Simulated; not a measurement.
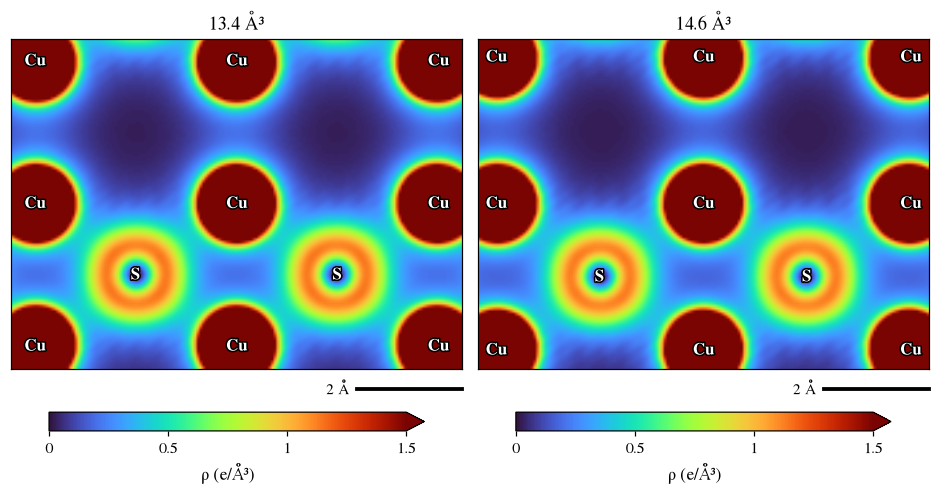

Cu$_{2}$S. The valence charge density (pseudo) of cells scaled evenly to different volumes (given per atom above each panel), on the (011̄) plane of each (indices in the axes of the cell below), at one length scale and on one colour scale.

A structure from a database of computed crystals, not necessarily the ambient phase.

All numbers below come from an electronic-structure code, Kohn-Sham DFT of a periodic cell, PBE, built-in PAW.

The density is the valence pseudo-density of a PAW calculation; it isn't the true density close to the nuclei.

The largest cell:

```
Cu S
1.0
     0.00000    2.79487    2.79487
     2.79487    0.00000    2.79487
     2.79487    2.79487    0.00000
Cu S
2 1
Direct
  0.25000 0.25000 0.25000
  0.75000 0.75000 0.75000
  0.00000 0.00000 0.00000
```

| volume (Å³/atom) | Cu–S contact in the plane (Å) | ρ at its midpoint (e/Å³) | pressure (GPa) | 
| --- | --- | --- | --- |
| 13.41 | 2.355 | 0.464 | 8.8 | 
| 13.70 | 2.372 | ? | ? | 
| 14.55 | 2.420 | 0.411 | −0.6 | 

### What values belong in the row with question marks?

Over the known rows ln ρ falls by 1.87 per Å of Cu–S distance (the line through the two), which gives 0.450 e/Å³ at 2.372 Å; the calculation gives 0.450 e/Å³. For the pressure, a straight line in volume between the neighbouring rows gives 6.4 GPa; the calculation gives 6.0, lower because pressure rises ever faster on compression.

Time and hardware: 3 timed runs behind this (PBE single point; inputs of 3 atoms) needed 1.9 to 2.2 s of wall time each, on one thread of Intel Xeon at 2.3 GHz. Launch command: `dft run input.yaml --threads 1 --pin off --max-ram 3584MiB --backend cpu --events-out ev --progress --plain --runs-dir out`. The hosts were shared with other jobs. The program was a development build.
